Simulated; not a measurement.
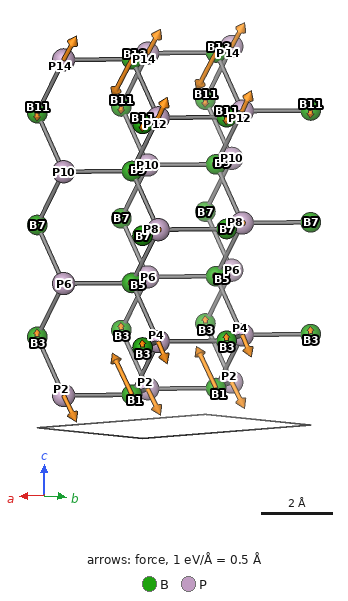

Starting geometry of a slab of composition BP (cut from the F-43m phase) with the computed forces as orange arrows. The picture is a ball-and-stick view of the 2 × 1 repeat of the cell, outlined in the plane, without the vacuum, seen from a free direction.

Case: (1 1 0) slab, atoms relaxed. The slab is the (1 1 0) face of BP.

Computed with DFT PBEsol, scalar-relativistic, plane waves, PAW.

Input file:
```yaml
crystal:
  lattice:
    - [3.1962448227, 0.0, 0.0]
    - [0.0, 4.5201727769, 0.0]
    - [0.0, 0.0, 24.588734468]
  atoms:
    - { symbol: B, position: [0.5, 0.5, 0.3050177312] }
    - { symbol: P, position: [0.0, 0.25, 0.3050177312] }
    - { symbol: B, position: [0.0, 0.0, 0.3700118208] }
    - { symbol: P, position: [0.5, 0.75, 0.3700118208] }
    - { symbol: B, position: [0.5, 0.5, 0.4350059104] }
    - { symbol: P, position: [0.0, 0.25, 0.4350059104] }
    - { symbol: B, position: [0.0, 0.0, 0.5] }
    - { symbol: P, position: [0.5, 0.75, 0.5] }
    - { symbol: B, position: [0.5, 0.5, 0.5649940896] }
    - { symbol: P, position: [0.0, 0.25, 0.5649940896] }
    - { symbol: B, position: [0.0, 0.0, 0.6299881792] }
    - { symbol: P, position: [0.5, 0.75, 0.6299881792] }
    - { symbol: B, position: [0.5, 0.5, 0.6949822688] }
    - { symbol: P, position: [0.0, 0.25, 0.6949822688] }
basis:
  ecutwfc: 420
kpoints:
  mp_grid: { grid: [8, 6, 1] }
hamiltonian:
  xc: pbesol
scf:
  occupations: { method: gaussian, width: 0.05 }
output:
  forces: true
  eigenvalues: true
  write_density: true
  write_potential: true
  elf: true
  volumetric_format: npy
relax:
  adjacent_minimum: "off"
  f_tol: 0.02
  max_steps: 60
efield:
  axis: 3
  dipole_correction: true
  ramp_width: 0.04
```

Run as
```bash
dft run input.yaml --threads 1 --pin off --max-ram 2560MiB --backend cpu --events-out ev --progress --plain --runs-dir out
```

Is this structure relaxed? If not, where do the atoms go?

Answer. It isn't relaxed: the largest force vector, on B atoms, is 2.87 eV/Å. The final displacements follow the starting forces only in part (cosine between the two patterns 0.82). The largest moves relative to the structure's centre, 0.41 Å, are those of B1 and B13. B13 goes at 32° to the normal (−c side). Largest moves by element: B 0.41 Å, P 0.14 Å. The lattice vectors keep their values. Some distances before and after: B11–P14 1.957 → 2.025 Å, B1–P4 1.957 → 1.890 Å, B13–P14 1.957 → 1.916 Å, B9–P12 1.957 → 1.985 Å. Bond angles that change, for instance: B1–P2–B3 109.5° → 92.4°, B1–P4–B5 109.5° → 95.5°, P2–B1–P4 109.5° → 122.3°. Over 4 accepted moves (5 points after the start) the energy falls by 1.465 eV per cell of the calculation. The largest force component goes from 2.3 to 0.013 eV/Å. 1 step only repeated the SCF at the same geometry. Cost: 4.7 min on 1 thread of Arm Neoverse V1, on a shared host, peak memory 0.58 GiB.
